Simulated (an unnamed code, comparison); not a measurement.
System: WSi₂ (tetragonal MoSi2-type), space group I4/mmm (No. 139).

Computed with the unnamed code: density functional and related methods for the ideal system with static nuclei, beside a published experiment.

The measurement: powder X-ray diffraction; Czochralski-grown material.

Settings: LDA: 420 eV, k mesh 18×18×18, own relaxed cell; PBE: 420 eV, k mesh 18×18×18, own relaxed cell; PBE+D3(BJ): 420 eV, k mesh 18×18×18, own relaxed cell; PBEsol: 420 eV, k mesh 18×18×18, own relaxed cell; r2SCAN: 500 eV, k mesh 18×18×18, own relaxed cell.

What does the calculation give for the lattice constant a (I4/mmm, standard setting) by several levels of theory beside the measured value? The cases: LDA; PBE; PBE+D3(BJ); PBEsol; r2SCAN.

The measured value is 3.21395 Å. Nearest: r2SCAN. From nearest to farthest: r2SCAN 3.211 (−0.1 %); PBEsol 3.202 (−0.4 %); PBE 3.229 (+0.5 %); PBE+D3(BJ) 3.193 (−0.6 %); LDA 3.185 (−0.9 %) (values in Å). The measurement lies within the span of the levels: LDA falls short and PBE overshoots, the usual pattern of over- and underbinding.

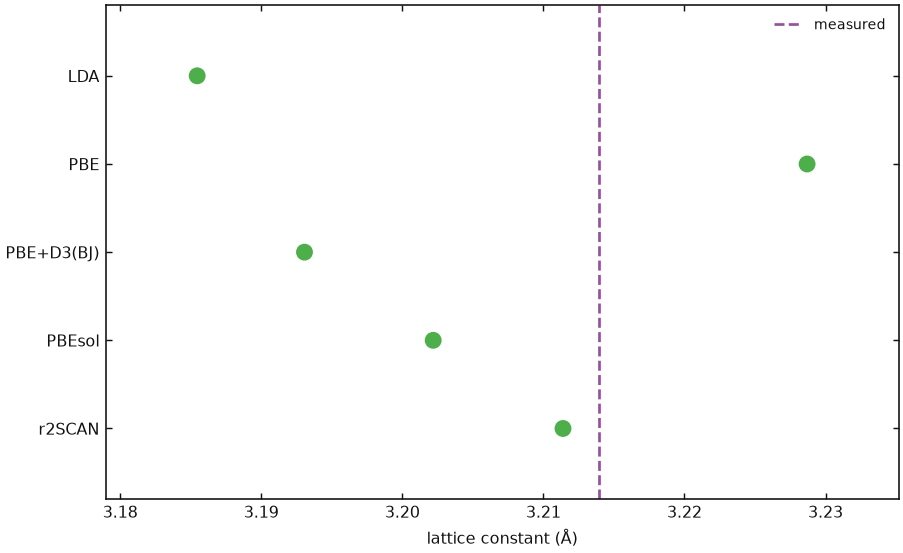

Note: about the measurement and the calculation: same quantity of the same phase; measured presumably at room temperature, computed with static nuclei; runs made as convergence tests (coarser mesh, lower cutoff, thinner slab) are left out here.

Notes kept with the whole set of runs made for this paper; some concern runs or levels that aren't shown here:
- Warning in the output of PBE, cutoff lowered to 240 eV probe on 8×8×8, PBE, cutoff lowered to 240 eV relax on 18×18×18, PBE, cutoff lowered to 240 eV tightm on 18×18×18: Warning: basis.ecutwfc = 240 eV is below the records' recommended 420 eV, and the density's cutoff is lower with it unless basis.ecutrho_ratio is high enough to keep the records' density cutoff: compare with a run at a higher cutoff
- Cells, moduli and phonons were computed without spin-orbit coupling.
- The levels marked 'coarse k mesh' or 'cutoff lowered' are unconverged on purpose, to show what the saving costs.
- The runs used are flagged as follows: the cutoff lies below the one recommended for the datasets (PBE, cutoff lowered to 240 eV probe on 8×8×8, PBE, cutoff lowered to 240 eV relax on 18×18×18, PBE, cutoff lowered to 240 eV tightm on 18×18×18).
- The levels differ in their occupations: smearing of 0.15 eV for PBE, coarse k mesh, PBE, cutoff lowered to 240 eV, PBE, PBEsol, r2SCAN; smearing of 0.1 eV for LDA, PBE+D3(BJ).

Cost: 15 of the runs behind this (unnamed code; inputs of 3 atoms) needed 1.2 s to 3.8 min of wall time each (median 92 s), on 1 to 2 threads of various Arm Neoverse and Intel Xeon processors. Of these: PBE single point (2 runs), 1.2 to 2.1 s each on one thread; PBEsol single point, 2.9 s on one thread; PBEsol cell relaxation (2 runs), 84 to 92 s each on one thread; r2SCAN cell relaxation (2 runs), 92 to 93 s each on 2 threads; LDA cell relaxation, 1.7 min on one thread; PBE+D3(BJ) cell relaxation, 1.7 min on one thread. Launch command of the longest: `dft run input.yaml --threads 1 --pin off --max-ram 2560MiB --backend cpu --events-out ev --progress --plain --runs-dir out`. The times give a sense of scale, and aren't a controlled comparison. The hosts were shared with other jobs. The unnamed code was a development build.
